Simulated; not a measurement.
A series of calculations on TaN

Part 1: Vibrations

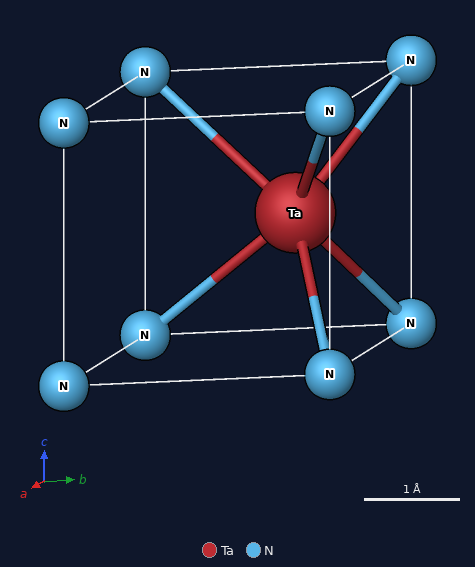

Normal modes of a crystal of TaN relaxed at 22 GPa, space group P-6m2 (No. 187), at the zone centre. Style: ball-and-stick. Shown: the cell of the calculation, slightly off an axis.

These are results of an electronic-structure code, DFT PBEsol, scalar-relativistic, plane waves, PAW, not measurements.

Input
```yaml
crystal:
  lattice:
    - [2.8686113574, 0.0, 0.0]
    - [-1.4343056787, 2.4842903091, 0.0]
    - [0.0, 0.0, 2.8253805249]
  atoms:
    - { symbol: Ta, position: [0.3333333333, 0.6666666667, 0.5] }
    - { symbol: "N", position: [0.0, 0.0, 0.0] }
basis:
  ecutwfc: 420
kpoints:
  mp_grid: { grid: [18, 18, 14] }
hamiltonian:
  xc: pbesol
scf:
  occupations: { method: fermi_dirac, width: 0.15 }
output:
  eigenvalues: true
phonons:
  method: dfpt
  eigenvectors: true
```

Run as
```bash
dft run input.yaml --threads 1 --pin off --max-ram 3072MiB --backend cpu --events-out ev --progress --plain --runs-dir out
```

The frequencies depend somewhat on the k-mesh and the smearing.

Which optical modes does it have, at what frequencies, and is it stable there?

Answer. The calculation's cell holds 2 atoms, so there are 3 optical modes, in 2 levels. The optical modes span E′ + A₂″. No level is unstable.

```csv
level,symmetry,frequency (cm⁻¹),activity
1,E′,580,infrared- and Raman-active
2,A₂″,623,infrared-active
```

The crystal is a metal, so free carriers screen the infrared response.

The displacement patterns (one member of each degenerate set):

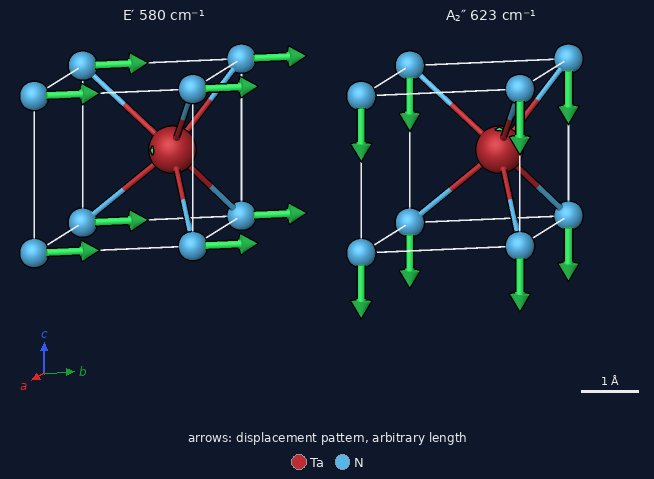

Part 2: One mode

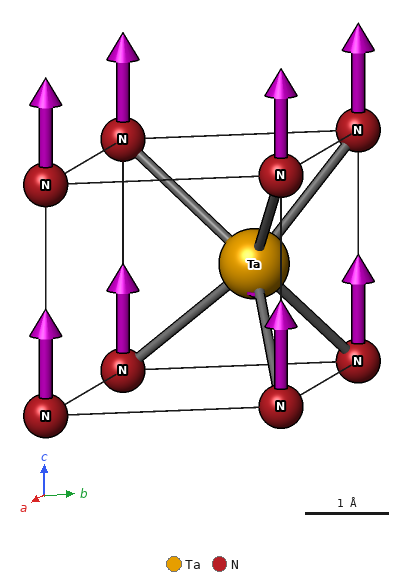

One vibrational mode of crystalline TaN relaxed at 11 GPa at the zone centre. The purple arrows give the relative displacements of the atoms. The picture is a ball-and-stick view of the cell of the calculation, seen slightly off an axis.

Level of theory: DFT PBEsol, scalar-relativistic, plane waves, PAW.

The input:
```yaml
crystal:
  lattice:
    - [2.8947540088, 0.0, 0.0]
    - [-1.4473770044, 2.5069305093, 0.0]
    - [0.0, 0.0, 2.8464101415]
  atoms:
    - { symbol: Ta, position: [0.3333333333, 0.6666666667, 0.5] }
    - { symbol: "N", position: [0.0, 0.0, 0.0] }
basis:
  ecutwfc: 420
kpoints:
  mp_grid: { grid: [18, 18, 14] }
hamiltonian:
  xc: pbesol
scf:
  occupations: { method: fermi_dirac, width: 0.15 }
output:
  eigenvalues: true
phonons:
  method: dfpt
  eigenvectors: true
```

Run as
```bash
dft run input.yaml --threads 1 --pin off --max-ram 3072MiB --backend cpu --events-out ev --progress --plain --runs-dir out
```

The frequencies depend somewhat on the k-mesh and the smearing.

Describe the mode and give its frequency.

Answer. This is the A₂″ mode at 73.3 meV, the highest optical level, infrared-active by symmetry. The N sublattice moves against the Ta sublattice, along c; the kinetic energy is shared as N 93 %, Ta 7 %. The crystal is a metal, so free carriers screen the infrared response.

Part 3: One mode

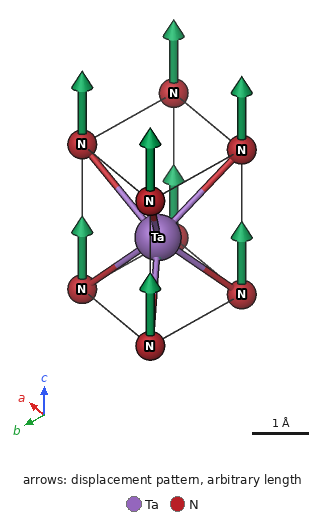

One vibrational mode of crystalline TaN relaxed at 5 GPa at the zone centre. The green arrows are the displacements of the atoms (eigenvector over the root of the mass), of arbitrary overall length and sign. Style: ball-and-stick. Shown: the cell of the calculation, from a free direction.

The calculation used DFT PBEsol, scalar-relativistic, plane waves, PAW.

Input file:
```yaml
crystal:
  lattice:
    - [2.9103772357, 0.0, 0.0]
    - [-1.4551886179, 2.5204606207, 0.0]
    - [0.0, 0.0, 2.8589848536]
  atoms:
    - { symbol: Ta, position: [0.3333333333, 0.6666666667, 0.5] }
    - { symbol: "N", position: [0.0, 0.0, 0.0] }
basis:
  ecutwfc: 420
kpoints:
  mp_grid: { grid: [18, 18, 14] }
hamiltonian:
  xc: pbesol
scf:
  occupations: { method: fermi_dirac, width: 0.15 }
output:
  eigenvalues: true
phonons:
  method: dfpt
  eigenvectors: true
```

Command:
```bash
dft run input.yaml --threads 1 --pin off --max-ram 3072MiB --backend cpu --events-out ev --progress --plain --runs-dir out
```

The frequencies depend somewhat on the k-mesh and the smearing.

### What mode is this, and where does it lie in the spectrum?

This is the A₂″ mode at 572 cm⁻¹, the highest optical level, infrared-active by symmetry. The N sublattice moves against the Ta sublattice, along c; the kinetic energy is shared as N 93 %, Ta 7 %. The crystal is a metal, so free carriers screen the infrared response.

Time and hardware: 3 timed runs behind this (PBEsol phonon) needed 1.9 to 2.1 min of wall time each, on one thread of AMD EPYC 7R43 (Zen 3). The hosts were shared with other jobs. The program was a development build.
